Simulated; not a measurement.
System: NaFeO₂, space group R-3m (No. 166).

The given structure:
```yaml
crystal:
  lattice:
    - [1.50900, 0.87122, 5.33705]
    - [-1.50900, 0.87122, 5.33705]
    - [0.00000, -1.74245, 5.33705]
  atoms:
    - { symbol: Na, position: [0.00000, 0.00000, 0.00000] }
    - { symbol: Fe, position: [0.50000, 0.50000, 0.50000] }
    - { symbol: O, position: [0.76514, 0.76514, 0.76514] }
    - { symbol: O, position: [0.23486, 0.23486, 0.23486] }
```

One of the inputs:
```
crystal:
  lattice:
    - [1.5090029946, 0.8712232851, 5.337054717]
    - [-1.5090029946, 0.8712232851, 5.337054717]
    - [0.0, -1.7424465702, 5.337054717]
  atoms:
    - { symbol: Na, position: [0.0, 0.0, 0.0] }
    - { symbol: Fe, position: [0.5, 0.5, 0.5], spin: 4.0 }
    - { symbol: O, position: [0.76513884, 0.76513884, 0.76513884], spin: 1.0 }
    - { symbol: O, position: [0.23486116, 0.23486116, 0.23486116], spin: 1.0 }
basis:
  ecutwfc: 420
kpoints:
  mp_grid: { grid: [18, 18, 18] }
hamiltonian:
  xc: pbe
scf:
  occupations: { method: gaussian, width: 0.1 }
  lower_state_search: "off"
output:
  forces: true
  stress: true
  eigenvalues: true
  populations: true
magnetization:
  spin_polarized: true
relax:
  adjacent_minimum: "off"
  f_tol: 0.01
  max_steps: 60
  cell: { stress_tol: 0.05 }
```

Run as:
```bash
dft run input.yaml --threads 1 --pin off --max-ram 2560MiB --backend cpu --events-out ev --progress --plain --runs-dir out
```

Calculation: several magnetic starts of one crystal ranked with cell and atoms relaxed in each order, signs over the magnetic atoms (u up, d down); plane-wave DFT of a periodic cell. Level: PBE.

| setting | value |
| --- | --- |
| cell charge | 0 e |
| exact exchange fraction | 0 |
| potentials | PAW default |
| wave cutoff | 420 eV |
| k mesh | 18x18x18 |
| occupation rule | Gaussian |
| occupation width | 0.1 eV |

What does the calculation give for the energy above the lowest of each magnetic start? The cases: non-magnetic; ferromagnetic.

Among these starts the lowest is ferromagnetic; non-magnetic is 36.9 meV/atom higher. The largest site moment, in μB, is 0.000 for non-magnetic and 3.823 for ferromagnetic. The final order is non-magnetic for non-magnetic and ferromagnetic for ferromagnetic.

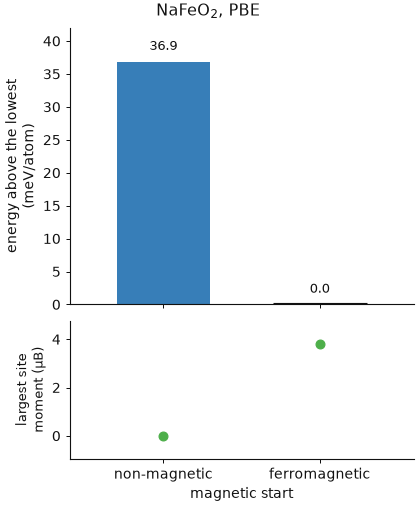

Timing: of two timed runs behind this (PBE cell relaxation; inputs of 4 atoms), the shorter needed 4.5 min of wall time and the longer 9.6 min, on one thread of Arm Neoverse V1. The hosts were shared with other jobs. The program was a development build.
